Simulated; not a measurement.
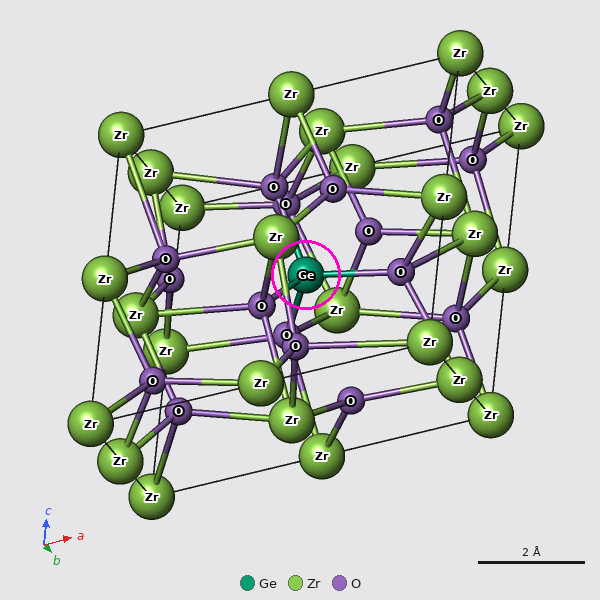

The image is a ball-and-stick drawing of a crystal, viewed from a general direction. The supercell is outlined; an atom on or near a face, edge or corner is repeated at each equivalent position. The host is ZrO2, in a cell of 24 sites, and the cell carries a charge of +1. A ring marks the defect's site.

Q: Name the defect and give its surroundings.

A: Germanium on a zirconium site (a substitutional impurity). It is bonded to four O in a tetrahedral arrangement at about 1.8 Å. Some metal-metal contacts may not be counted.

Results below were computed with DFT PBE, scalar-relativistic, plane waves, PAW; the settings were plane-wave cutoff 420 eV, k-points on a 2×2×2 grid, Gaussian smearing of 0.01 eV, collinear spins.

Q: Is a magnetic moment found?

A: Yes, a net moment of 1.0 μB per cell in this solution.

The atoms were relaxed in the host's cell with DFT PBE, scalar-relativistic, plane waves, PAW.

Time and hardware: the PBE relaxation behind this (24 atoms in its input) took 19 s (wall time) on 4 threads of AMD EPYC 9R45 (Zen 5), with a peak memory of 1.4 GiB. The machine was shared, so the time is rough. The program was a development build.
